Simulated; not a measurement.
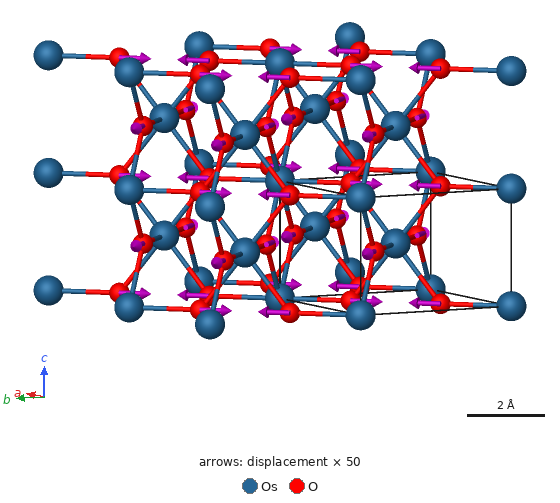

This is a relaxation of solid OsO2 (a generated structure, set up in P4_2/mnm) (coarse preliminary run). The starting structure is drawn; purple arrows show the displacements (the part carried along by the change of the cell is left out), magnified 50 times.

The picture is a ball-and-stick view of the cell of the calculation, repeated 2 × 2 × 2 with one cell outlined, seen from a free direction.

Case: Ru → Os on all its sites, cell and atoms relaxed.

All numbers below come from an electronic-structure code, DFT PBEsol, scalar-relativistic, plane waves, PAW.

Input file:
```yaml
crystal:
  lattice:
    - [4.4457363595, 0.0, 0.0]
    - [0.0, 4.4457363595, 0.0]
    - [0.0, 0.0, 3.077737931]
  atoms:
    - { symbol: Os, position: [0.0, 0.0, 0.0] }
    - { symbol: Os, position: [0.5, 0.5, 0.5] }
    - { symbol: O, position: [0.3060766112, 0.3060766112, 0.0] }
    - { symbol: O, position: [0.1939233888, 0.8060766112, 0.5] }
    - { symbol: O, position: [0.6939233888, 0.6939233888, 0.0] }
    - { symbol: O, position: [0.8060766112, 0.1939233888, 0.5] }
basis:
  ecutwfc: 420
kpoints:
  mp_grid: { grid: [4, 4, 6] }
hamiltonian:
  xc: pbesol
scf:
  occupations: { method: gaussian, width: 0.1 }
output:
  forces: true
  stress: true
  eigenvalues: true
relax:
  adjacent_minimum: "off"
  f_tol: 0.05
  max_steps: 60
  cell: { stress_tol: 0.5 }
```

Command:
```bash
dft run input.yaml --threads 1 --pin off --max-ram 2560MiB --backend cpu --events-out ev --progress --plain --runs-dir out
```

> Atoms of which element are displaced furthest, and by how much?

Oxygen: up to 0.017 Å, against 0.000 Å for osmium.

> Describe the change and its energy.

Over 3 accepted moves (5 points after the start) the energy falls by 0.161 eV per cell of the calculation. The largest force component goes from 0.057 to 0.0015 eV/Å. Pressure: 15.07 GPa at the start and 0.02 GPa at the end. The SCF was repeated twice at an unchanged geometry on a basis and grid sized afresh for the cell, which shifted the energy by 15.7 meV per cell of the calculation at most. The largest moves relative to the cell, 0.017 Å, are those of O3, O4, O5 and O6. O6 goes along [1 −1 0]. Os stays in place. The volume changes by +3.8 %, with a = b 4.446 → 4.453 Å (+0.2 %), c 3.078 → 3.183 Å (+3.4 %). Among the contacts that change: Os1–O4 1.963 → 1.995 Å, Os1–O3 1.924 → 1.945 Å. Bond angles that change, for instance: O4–Os1–O6 76.8° → 74.2°, O4–Os1–O4 103.2° → 105.8°, Os2–O3–Os2 103.2° → 105.8°. The space group stays P4_2/mnm (No. 136). Cost: 13 s on 1 thread of Arm Neoverse V2 (shared host), peak memory 0.34 GiB.
